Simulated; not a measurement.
Ti2AlC

```
CELL_PARAMETERS angstrom
3.05745 0.00000 0.00000
-1.52872 2.64783 0.00000
0.00000 0.00000 13.68598
ATOMIC_POSITIONS crystal
Ti 0.33333 0.66667 0.41599
Ti 0.66667 0.33333 0.91599
Ti 0.66667 0.33333 0.58401
Ti 0.33333 0.66667 0.08401
Al 0.66667 0.33333 0.25000
Al 0.33333 0.66667 0.75000
C 0.00000 0.00000 0.50000
C 0.00000 0.00000 0.00000
```

Space group P6₃/mmc; a cell that goes back to a database of computed crystals (as listed there, or changed since), not necessarily the ambient phase; not relaxed (largest force 0.4 eV/Å); computed pressure about −2 GPa in this cell.

Computed with Kohn-Sham DFT of a periodic cell, HSE06, built-in PAW.

Predict the valence pseudo-density and electron localisation function between the atoms.

Answer. Ti–C (2.11 Å): ρ at the midpoint is about 0.57 e/Å³; the ELF peaks at about 0.80 in the valence shell of C, 0.7 Å from its nucleus, and is about 0.30 at the midpoint.
Ti–Al (2.88 Å): the density is about 0.2 e/Å³ at the midpoint; the ELF is about 0.50 at the midpoint.
Ti–Ti (2.90 Å): ρ at the midpoint is about 0.24 e/Å³; the ELF is about 0.20 at the midpoint; no shared electron pair shows on this line.

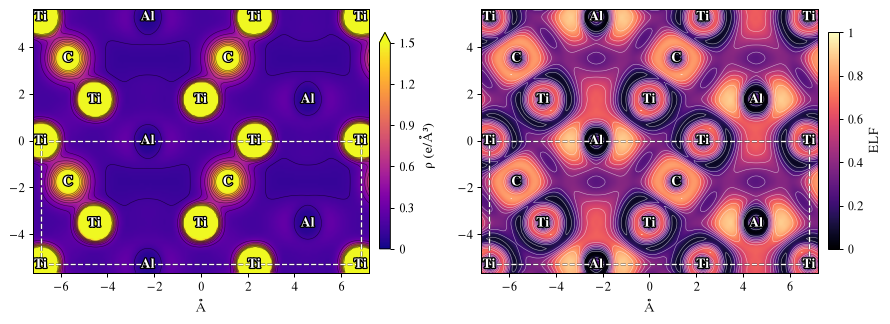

Computed valence pseudo-density and electron localisation function on the (110) plane of the conventional cell, in this order. 

In a PAW calculation such maps are meaningful between the atoms, not at the nuclei.

The HSE06 band structure behind this (8 atoms in its input) took 3.7 min on one NVIDIA H100 GPU, with 2 threads of AMD EPYC 7R13 (Zen 3). The host was shared, and the program was a development build.
